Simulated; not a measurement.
# Calculations on CdTe

## 1. Relaxation

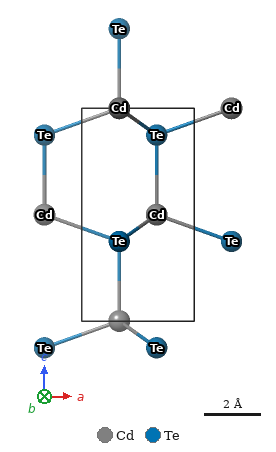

This is the input geometry for a relaxation of a crystal of CdTe (set up in P6_3mc). A ball-and-stick model of the cell of the calculation, seen along the b axis.

Method: DFT PBEsol, scalar-relativistic, plane waves, PAW.

Input file:
```yaml
crystal:
  lattice:
    - [4.6332671542, 0.0, 0.0]
    - [-2.3166335771, 4.012527058, 0.0]
    - [0.0, 0.0, 7.60243218]
  atoms:
    - { symbol: Cd, position: [0.33333333, 0.66666667, 0.00036456] }
    - { symbol: Cd, position: [0.66666667, 0.33333333, 0.50036456] }
    - { symbol: Te, position: [0.33333333, 0.66666667, 0.37463544] }
    - { symbol: Te, position: [0.66666667, 0.33333333, 0.87463544] }
basis:
  ecutwfc: 420
kpoints:
  mp_grid: { grid: [12, 12, 6] }
hamiltonian:
  xc: pbesol
scf:
  occupations: { method: gaussian, width: 0.02 }
output:
  forces: true
  stress: true
  eigenvalues: true
  write_density: true
  write_potential: true
  elf: true
  volumetric_format: npy
relax:
  adjacent_minimum: "off"
  f_tol: 0.005
  max_steps: 80
  cell: { stress_tol: 0.05 }
```

Run as
```bash
dft run input.yaml --threads 2 --pin off --max-ram 5120MiB --backend cpu --events-out ev --progress --plain --runs-dir out
```

**What does the optimiser find from here?**

After 2 accepted moves (3 points after the start) the energy has fallen by 18.9 meV per cell of the calculation. Largest force component: 0.0066 eV/Å at the start, under 0.0001 eV/Å at the end. The pressure goes from −1.27 to −0.04 GPa. At 1 point the geometry stayed and the basis and grid were re-selected for the new cell (energy shift of 0.8 meV per cell of the calculation at most each time). The atoms keep their places relative to the cell (all moves are under 0.005 Å). The drawn cell changes as follows: a = b 4.633 → 4.584 Å (−1.1 %), c 7.602 → 7.519 Å (−1.1 %); the volume changes by −3.2 %. Some distances before and after: Cd1–Te4 2.841 → 2.810 Å, Cd1–Te3 2.845 → 2.815 Å. The space group stays P6_3mc (No. 186).

The end point in the same view:

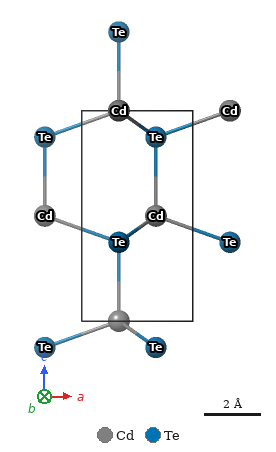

## 2. Relaxation

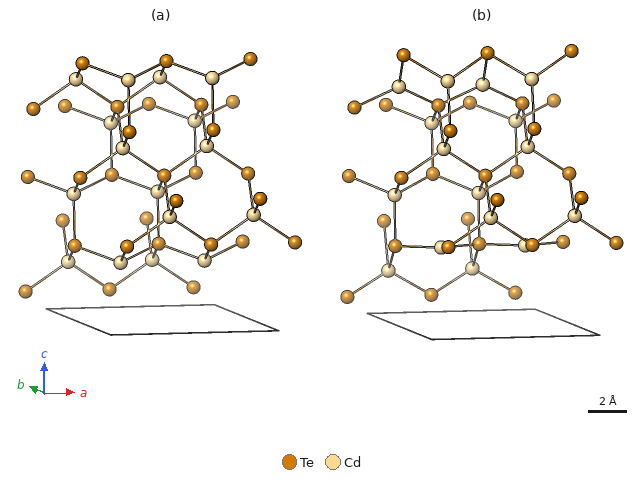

The structure of a slab of composition CdTe (cut from the P6_3mc phase) before (left) and after (right) a relaxation, at one scale.

Style: ball-and-stick. Shown: the 2 × 1 repeat of the cell, outlined in the plane, without the vacuum (origin shifted), slightly off an axis.

Case: (1 0 1) slab, atoms relaxed. The slab is the (1 0 1) face of CdTe.

Theory: DFT PBEsol, scalar-relativistic, plane waves, PAW. Set-up: plane-wave cutoff 420 eV; k-point mesh 6 × 3 × 1; occupations gaussian; smearing width 0.05 eV; no spin polarisation; dipole correction; atoms relaxed in a fixed cell; force threshold 0.02 eV/Å; at most 60 steps.

Summarise the run.

Over 11 accepted moves (12 points after the start) the energy falls by 1.124 eV per cell of the calculation. Largest force component: 0.82 eV/Å at the start, 0.019 eV/Å at the end. 1 step only repeated the SCF at the same geometry. The largest move relative to the layer's centre is that of a Cd atom, 0.82 Å at 8° to the normal (+c side). Largest moves by element: Cd 0.82 Å, Te 0.45 Å. The lattice vectors keep their values. Among the contacts that change: Cd–Te 2.815 → 3.146 Å, Cd–Te 2.810 → 2.949 Å, Cd–Te 2.810 → 2.672 Å, Cd–Te 2.815 → 2.894 Å. Bond angles that change, for instance: Cd–Te–Cd 109.6° → 80.4°, Cd–Te–Cd 109.3° → 89.5°, Te–Cd–Te 109.6° → 89.9°. Cost: 26 min on 2 threads of Intel(R) Xeon(R) Processor @ 2.70GHz, with other jobs on the host, peak memory 2.9 GiB.

## 3. A change

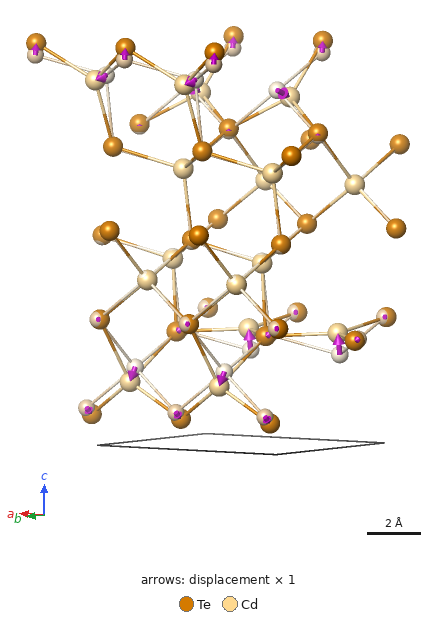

A (1 0 1) slab of CdTe as cut from the relaxed bulk, drawn pale, and a changed version of it, drawn solid. The purple arrows show how the atoms are displaced, at true length. The picture is a ball-and-stick view of the 2 × 1 repeat of the cell, outlined in the plane, without the vacuum, seen from a free direction.

Computed with an electronic-structure code, DFT PBEsol, scalar-relativistic, plane waves, PAW. Settings: plane-wave cutoff 420 eV; occupations gaussian; no spin polarisation. The k-mesh is chosen for each cell (12×12×6, 6×3×1). Smearing widths differ between the runs.

Describe the change and its computed effect.

Answer. The atoms of the slab are relaxed at the bulk's in-plane cell. The surface energy (mean of the two faces) falls from 0.79 to 0.56 J/m². The top spacing, between the Te and Cd planes, goes from 0.73 to 1.34 Å (+84.1 %), the bottom one (Te to Cd) from 1.61 to 1.33 Å (−17.5 %). The cell stays as it was. The atom that moves furthest relative to the layer's centre is a Cd atom (0.82 Å at 8° to the normal (+c side)). Largest moves by element: Cd 0.82 Å, Te 0.45 Å. Near-neighbour distances before and after: Cd–Te 2.811 → 2.672 to 3.146 Å.
